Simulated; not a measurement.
System: Ga₂AsP, space group R3m (No. 160).

The given structure:
```yaml
crystal:
  lattice:
    - [1.96102, 1.13220, 6.40922]
    - [-1.96102, 1.13220, 6.40922]
    - [0.00000, -2.26439, 6.40922]
  atoms:
    - { symbol: Ga, position: [0.99751, 0.99751, 0.99751] }
    - { symbol: Ga, position: [0.50258, 0.50258, 0.50258] }
    - { symbol: P, position: [0.62511, 0.62511, 0.62511] }
    - { symbol: As, position: [0.12480, 0.12480, 0.12480] }
```

Method: proper piezoelectric stress tensor of an insulator from Berry phases at small strains, Voigt columns xx yy zz yz xz xy, Cartesian axes of the cell vectors; plane waves with PAW datasets, Γ-centred k mesh. Level: PBEsol, no spin polarisation.

```
         setting     value
     wave cutoff    420 eV
          k mesh  12×12×12
     occupations     fixed
        pressure     0 GPa
            ions   relaxed
strain amplitude     0.002
```

Describe the result: the piezoelectric tensor e in Voigt notation.

The largest component is e33 = −0.204 C/m². Eight components exceed 1 % of the largest: e15 = 0.109, e16 = −0.151, e21 = −0.151, e22 = 0.151, e24 = 0.109, e31 = 0.111, e32 = 0.111, e33 = −0.204 C/m².

```csv
,xx,yy,zz,yz,xz,xy
x,0.000,0.000,0.000,0.000,0.109,-0.151
y,-0.151,0.151,0.000,0.109,0.000,0.000
z,0.111,0.111,-0.204,0.000,0.000,0.000
```

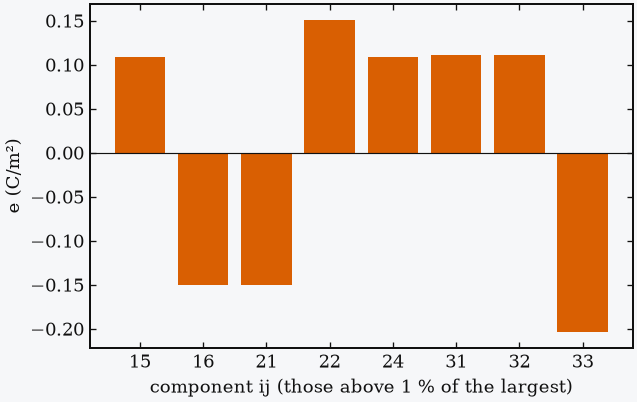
